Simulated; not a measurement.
System: AlGaN₂, space group P3m1 (No. 156).

The given structure:
```xyz
4
Lattice="3.1434 0.0000 0.0000 -1.5717 2.7222 0.0000 0.0000 0.0000 5.0931" Properties=species:S:1:pos:R:3 pbc="T T T"
Al    0.0000    0.0000    5.0895
Ga    1.5717    0.9074    2.5328
N     1.5717    0.9074    0.5715
N     0.0000    0.0000    3.1963
```

How it was computed, with an electronic-structure code: third-order Birch-Murnaghan fit to density functional energies at scaled volumes of the given relaxed cell, shape and atoms relaxed at each volume (as far as symmetry leaves them free); energies count from the fitted minimum; plane waves with PAW datasets, Γ-centred k mesh. Level: r2SCAN, no spin polarisation.

wave cutoff 500 eV; k mesh 12×12×6; occupations Gaussian; smearing width 0.02 eV.

What does the calculation give for the energy above the minimum, pressure and gap on the k mesh against volume? The volume takes the values 9.588, 9.915, 10.242, 10.568, 10.895, 11.222, 11.549, 11.985 Å³/atom.

A third-order Birch–Murnaghan fit gives V0 = 10.90 Å³/atom, B0 = 204 GPa and B′ = 4.1. The energy above the minimum is 123.9 meV/atom at volume 9.588 Å³/atom and 59.0 meV/atom at 11.985 Å³/atom; the lowest computed point is at volume 10.895 Å³/atom (0.0 meV/atom), and no other minimum shows. The pressure falls from 33.81 GPa at volume 9.588 Å³/atom to −16.01 GPa at 11.985 Å³/atom, and changes sign near 10.89 Å³/atom. The gap on the k mesh stays open and runs from 4.380 eV at volume 9.588 Å³/atom to 2.677 eV at 11.985 Å³/atom.

```json
{"volume (Å³/atom)": "9.588", "energy above the minimum (meV/atom)": "123.9", "pressure (GPa)": "33.81", "gap on the k mesh (eV)": "4.380"}
{"volume (Å³/atom)": "9.915", "energy above the minimum (meV/atom)": "65.9", "pressure (GPa)": "23.32", "gap on the k mesh (eV)": "4.120"}
{"volume (Å³/atom)": "10.242", "energy above the minimum (meV/atom)": "27.8", "pressure (GPa)": "14.34", "gap on the k mesh (eV)": "3.870"}
{"volume (Å³/atom)": "10.568", "energy above the minimum (meV/atom)": "6.6", "pressure (GPa)": "6.63", "gap on the k mesh (eV)": "3.628"}
{"volume (Å³/atom)": "10.895", "energy above the minimum (meV/atom)": "0.0", "pressure (GPa)": "0.00", "gap on the k mesh (eV)": "3.395"}
{"volume (Å³/atom)": "11.222", "energy above the minimum (meV/atom)": "5.9", "pressure (GPa)": "-5.69", "gap on the k mesh (eV)": "3.170"}
{"volume (Å³/atom)": "11.549", "energy above the minimum (meV/atom)": "22.6", "pressure (GPa)": "-10.57", "gap on the k mesh (eV)": "2.953"}
{"volume (Å³/atom)": "11.985", "energy above the minimum (meV/atom)": "59.0", "pressure (GPa)": "-16.01", "gap on the k mesh (eV)": "2.677"}
```

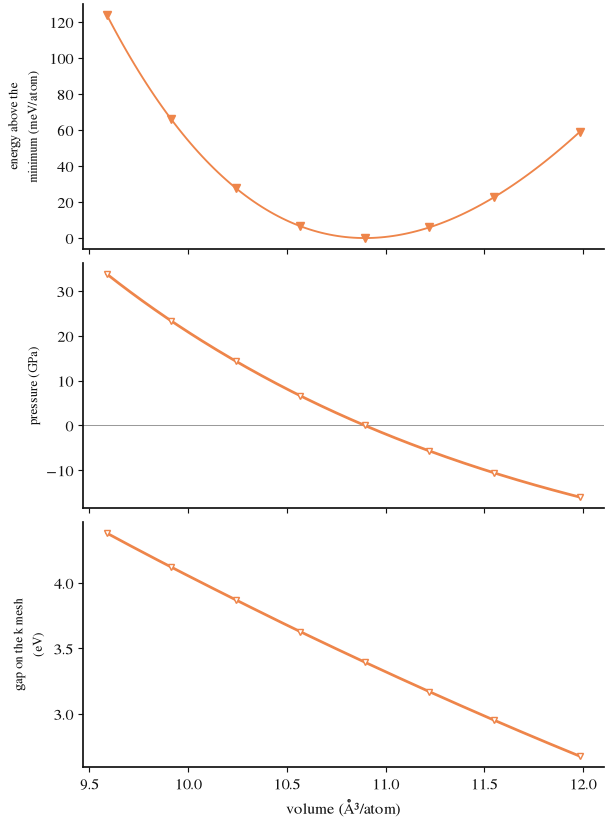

Wall-clock times with 4 atoms in the input, where recorded: r2SCAN fixed-volume relaxation (7 runs), 19 to 31 s each on one thread of Intel Xeon 6975P-C (Granite Rapids); r2SCAN cell relaxation, 38 s on one thread of Intel Xeon Platinum 8488C (Sapphire Rapids). Launch command: `dft run input.yaml --threads 1 --pin off --max-ram 2560MiB --backend cpu --events-out ev --progress --plain --runs-dir out`. This isn't a like-for-like benchmark. The hosts were shared with other jobs. The program was a development build.
